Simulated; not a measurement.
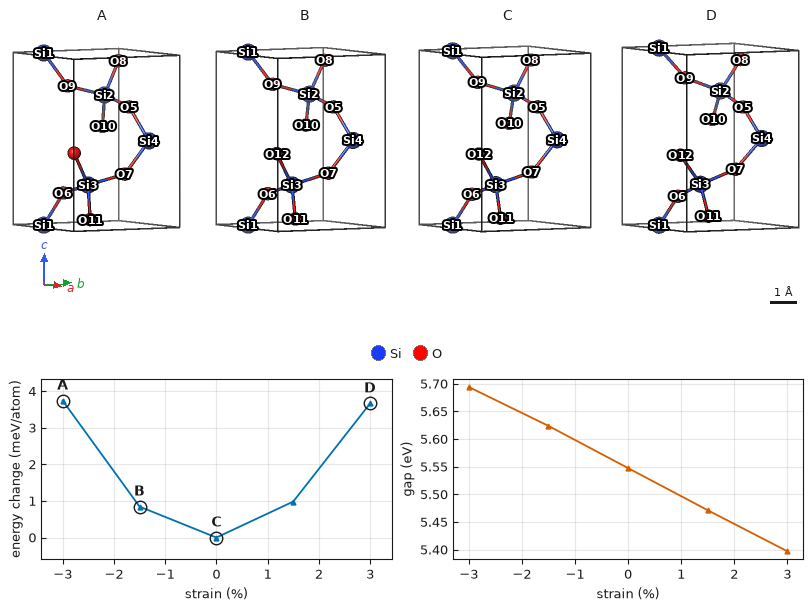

Members of a series of calculations on a crystal of SiO$_{2}$ (set up in P4_32_12), marked on the first curve. A ball-and-stick model of the cell of the calculation, seen from a free direction.

Method: DFT LDA, scalar-relativistic, plane waves, PAW. Set-up: plane-wave cutoff 420 eV; k-point mesh 6 × 6 × 4; occupations gaussian; smearing width 0.02 eV; no spin polarisation.

Question: Describe the series.

Answer: Biaxial strain in the a–b plane, c and atoms relaxed. A (strain −3.0 %): energy change 3.7 meV/atom, volume 13.04 Å³ per atom, gap 5.69 eV. B (strain −1.5 %): energy change 0.8 meV/atom, volume 13.52 Å³ per atom, gap 5.62 eV. C (strain 0.0 %): energy change 0.0 meV/atom, volume 14.04 Å³ per atom, gap 5.55 eV. D (strain 3.0 %): energy change 3.7 meV/atom, volume 15.12 Å³ per atom, gap 5.40 eV. The rest compares A with D. The volume changes by +16.0 %, with a = b 4.800 → 5.097 Å (+6.2 %), c 6.790 → 6.985 Å (+2.9 %). 

Wall time of the runs with 12 atoms in the input, where recorded: LDA single point, 6.1 s; LDA cell relaxation (4 runs), 74 s to 1.9 min each. They ran on 2 threads of Intel Xeon 6975P-C (Granite Rapids). This isn't a like-for-like benchmark. The hosts were shared, and the program was a development build.
